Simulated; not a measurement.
# SnO2: what the fields show

```yaml
crystal:
  lattice:
    - [3.23734, 1.86908, 4.29084]
    - [-3.23734, 1.86908, 4.29084]
    - [0.00000, -3.73816, 4.29084]
  atoms:
    - { symbol: Sn, position: [0.86719, 0.86357, 0.86357] }
    - { symbol: Sn, position: [0.36718, 0.36360, 0.86358] }
    - { symbol: Sn, position: [0.36718, 0.86358, 0.36360] }
    - { symbol: Sn, position: [0.86719, 0.36359, 0.36359] }
    - { symbol: O, position: [0.12460, 0.61948, 0.61948] }
    - { symbol: O, position: [0.62454, 0.11949, 0.61947] }
    - { symbol: O, position: [0.62454, 0.61947, 0.11949] }
    - { symbol: O, position: [0.58722, 0.61899, 0.61899] }
    - { symbol: O, position: [0.12458, 0.11949, 0.11949] }
    - { symbol: O, position: [0.08717, 0.11902, 0.61899] }
    - { symbol: O, position: [0.08717, 0.61899, 0.11902] }
    - { symbol: O, position: [0.58721, 0.11899, 0.11899] }
```

Space group Cm; a cell that goes back to a database of computed crystals (as listed there, or changed since), not necessarily the ambient phase; not relaxed (largest force 1.1 eV/Å); PAW files of the earlier set (soft_1).

These are results of an electronic-structure code, DFT PBE+D3(BJ), scalar-relativistic, plane waves, PAW, not measurements.

In a PAW calculation such maps are meaningful between the atoms, not at the nuclei.

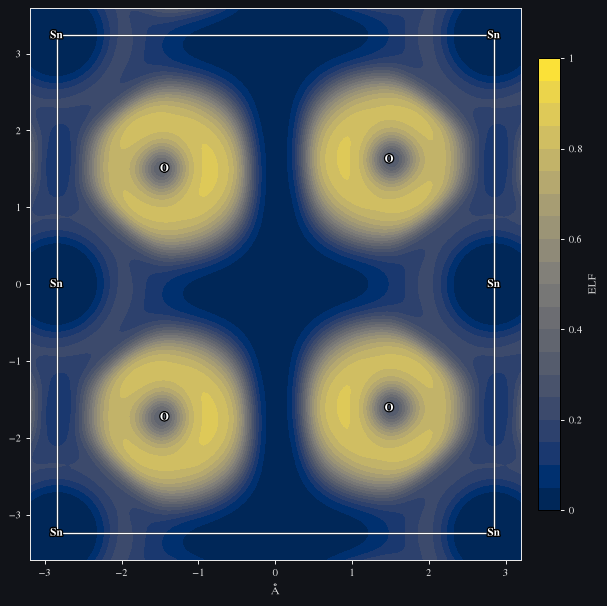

Figure 1. Electron localisation function on the (101) plane of the calculation cell.

> Describe what can be read from this map.

- The section cuts through Sn and O sites.
- Sn–O (2.06 Å): the ELF peaks at about 0.80 in the valence shell of O, 0.6 Å from its nucleus, and is about 0.30 at the midpoint: no shared electron pair shows on this line.
- Sn–O (2.12 Å): the ELF peaks at about 0.80 in the valence shell of O, 0.6 Å from its nucleus, and is about 0.25 at the midpoint (no shared electron pair shows on this line).
- Sn–O (2.23 Å): the ELF peaks at about 0.80 in the valence shell of O, 0.6 Å from its nucleus, and is about 0.25 at the midpoint: no localised pair shows between them.
- The ELF also peaks beside O, away from the bonds: lone-pair regions.

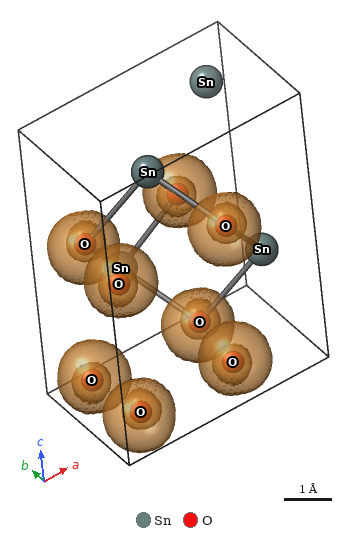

Figure 2. Isosurface of the ELF at 0.75 (orange), seen slightly off an axis. Core shells and regions of very low density are left out. Sticks mark near contacts.

> What do the ELF domains correspond to?

At this value the surface marks out eight regions wrapped around O (the valence shell of each), counted in one cell of 12 atoms. Regions shared between cells count once.


 Sn–O (2.11 Å): the ELF peaks at about 0.80 in the valence shell of O, 0.6 Å from its nucleus, and is about 0.30 at the midpoint (no shared electron pair shows on this line).

> Metal or insulator at this level of theory?

It is gapped, with a Kohn–Sham gap of 1.6 eV at the computed k-points, an upper bound to the gap of this method.

Timing: the PBE+D3(BJ) single point behind this (12 atoms in its input) took 13 s on 4 threads of Intel Xeon 6975P-C (Granite Rapids), with a peak memory of 1 GiB. The command was `dft run input.yaml --threads 4 --pin off --max-ram 8192MiB --backend cpu --events-out ev --progress --plain --runs-dir out`. The host was shared, and the program was a development build.
